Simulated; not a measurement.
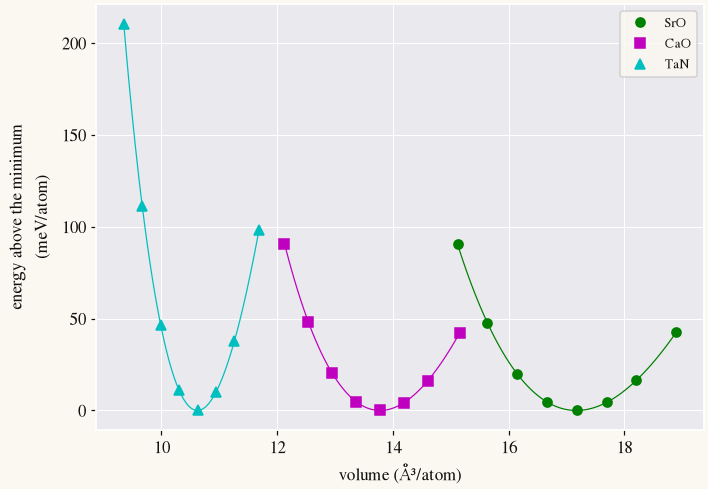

The plot gives the computed energy above the minimum against volume, with one curve for each compound, for CaO, SrO and TaN (all in space group Fm-3m (No. 225)).

Method: third-order Birch-Murnaghan fit to density functional energies at scaled volumes of the given relaxed cell, shape and atoms relaxed at each volume (as far as symmetry leaves them free); energies count from the fitted minimum; plane waves with PAW datasets, Γ-centred k mesh. Level: r2SCAN, no spin polarisation.

- wave cutoff: 500 eV
- occupations: Gaussian

Settings that differ: SrO: k mesh 8×8×8, smearing width 0.02 eV; CaO: k mesh 8×8×8, smearing width 0.02 eV; TaN: k mesh 16×16×16, smearing width 0.1 eV.

Question: Order the curves by fitted equilibrium volume, smallest first.

Answer: TaN 10.62, CaO 13.78, SrO 17.17 Å³/atom.

Question: Order the curves by fitted bulk modulus, smallest first.

Answer: SrO 94, CaO 117, TaN 351 GPa.

Run times: 24 of the runs behind this (inputs of 2 atoms) took 2.5 to 24 s of wall time each (median 5 s), on one thread of Arm Neoverse V1 or Intel Xeon at 2.5 GHz (Skylake/Cascade Lake). The hosts were shared with other jobs. The program was a development build.
